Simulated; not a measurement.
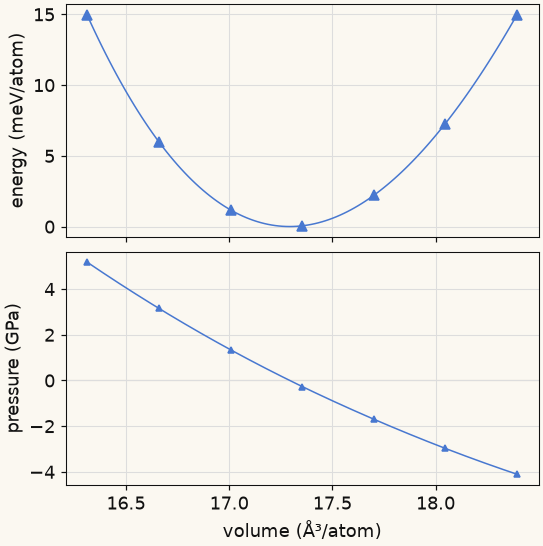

**Figure.** Energy and pressure against volume for PbF₂, space group Fm-3m (No. 225).

A third-order Birch–Murnaghan fit gives V0 = 17.29 Å³/atom, B0 = 76.9 GPa and B′ = 4.7. The energy is 14.93 meV/atom at volume 16.31 Å³/atom and 14.98 meV/atom at 18.39 Å³/atom; the lowest computed point is at volume 17.35 Å³/atom (0.05 meV/atom). The pressure falls from 5.17 GPa at volume 16.31 Å³/atom to −4.11 GPa at 18.39 Å³/atom, and changes sign near 17.30 Å³/atom.

Method: all-electron LAPW DFT, no spin polarisation; energies at scaled volumes of the given cell, shape and fractions fixed, counted from the fit's minimum, third-order Birch-Murnaghan fit. Level: r2SCAN.

- k mesh: 8×8×8
- occupations: Fermi–Dirac
- smearing width: 0.05 eV
- potentials: all electron LAPW, scalar relativistic
- program settings: basis error eV/atom 0.002

Cell as given: a = 4.191 Å, b = 4.191 Å, c = 4.191 Å, α = 60.00°, β = 60.00°, γ = 60.00°; 3 atoms.

Note: spin-orbit coupling left out, heavy elements.

Time and hardware: a run of the r2SCAN equation of state behind this (3 atoms in its input) took 35 s of wall time on 2 threads of Intel Xeon Platinum 8488C (Sapphire Rapids). The host was shared, and the program was a development build.
